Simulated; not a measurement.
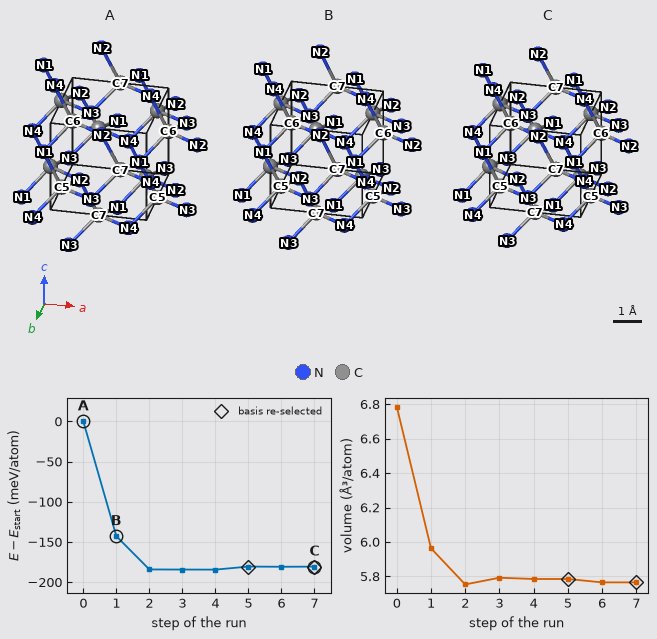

Frames of a relaxation of crystalline C₃N₄ (set up in P-43m), marked on the history of the run. Style: ball-and-stick. Shown: the cell of the calculation, from a free direction.

The run lets cell and atoms move.

Computed with Kohn-Sham DFT of a periodic cell, PBEsol, built-in PAW.

Input file:
```yaml
crystal:
  lattice:
    - [3.62161658, 0.0, 0.0]
    - [0.0, 3.62161658, 0.0]
    - [0.0, 0.0, 3.62161658]
  atoms:
    - { symbol: "N", position: [0.754313, 0.245687, 0.245687] }
    - { symbol: "N", position: [0.245687, 0.754313, 0.245687] }
    - { symbol: "N", position: [0.245687, 0.245687, 0.754313] }
    - { symbol: "N", position: [0.754313, 0.754313, 0.754313] }
    - { symbol: C, position: [0.0, 0.5, 0.0] }
    - { symbol: C, position: [0.0, 0.0, 0.5] }
    - { symbol: C, position: [0.5, 0.0, 0.0] }
hamiltonian:
  xc: pbesol
  pseudopotentials: { kind: paw }
kpoints:
  mp_grid: { grid: [8, 8, 8] }
scf:
  occupations: { method: fermi_dirac, width: 0.05 }
output:
  forces: true
  stress: true
  eigenvalues: true
relax:
  f_tol: 0.01
  max_steps: 40
  cell: { stress_tol: 0.05 }
```

Run as
```bash
dft run input.yaml --threads 4 --pin off --max-ram 11264MiB --backend cpu --events-out ev --progress --plain --runs-dir out
```

**What happens along the run?**

The energy falls by 181 meV per atom in 5 accepted moves (7 points after the start). The largest force component goes from 0.41 to 0.00059 eV/Å. Pressure: −49.34 GPa at the start and −0.03 GPa at the end. The SCF was repeated twice at an unchanged geometry on a basis and grid sized afresh for the cell, which shifted the energy by 3.8 meV per atom at most. The atoms keep their places relative to the cell (all moves are under 0.005 Å). Cell: a = b = c 3.622 → 3.430 Å (−5.3 %). Volume −15.0 %. Some distances before and after: N1–C5 1.559 → 1.478 Å. The space group stays P-43m (No. 215). Energy changes below include the shifts from bases selected anew. From step 0 to 1: N atoms move most (0.05 Å), volume −12.1 %, energy −143 meV per atom. From step 1 to 7: N atoms move most (0.05 Å), volume −3.3 %, energy −37.8 meV per atom.

```tsv
step	E − E(0), meV/atom	largest force component, eV/Å	pressure, GPa	volume, Å³/atom	note
0	0.00	0.4126	-49.34	6.786	
1	-142.76	1.2840	-15.74	5.963	
2	-184.07	0.1285	1.74	5.753	
3	-184.21	0.0165	-0.45	5.792	
4	-184.29	0.0010	-0.01	5.785	
5	-180.49	0.0037	-1.42	5.785	same geometry, new basis
6	-180.74	0.0005	0.01	5.765	
7	-180.58	0.0006	-0.03	5.765	same geometry, new basis
```

The PBEsol cell relaxation behind this (7 atoms in its input) took 17 s of wall time on 4 threads of Intel Xeon at 2.5 GHz (Skylake/Cascade Lake), with a peak memory of 0.42 GiB. The host was shared, and the program was a development build.
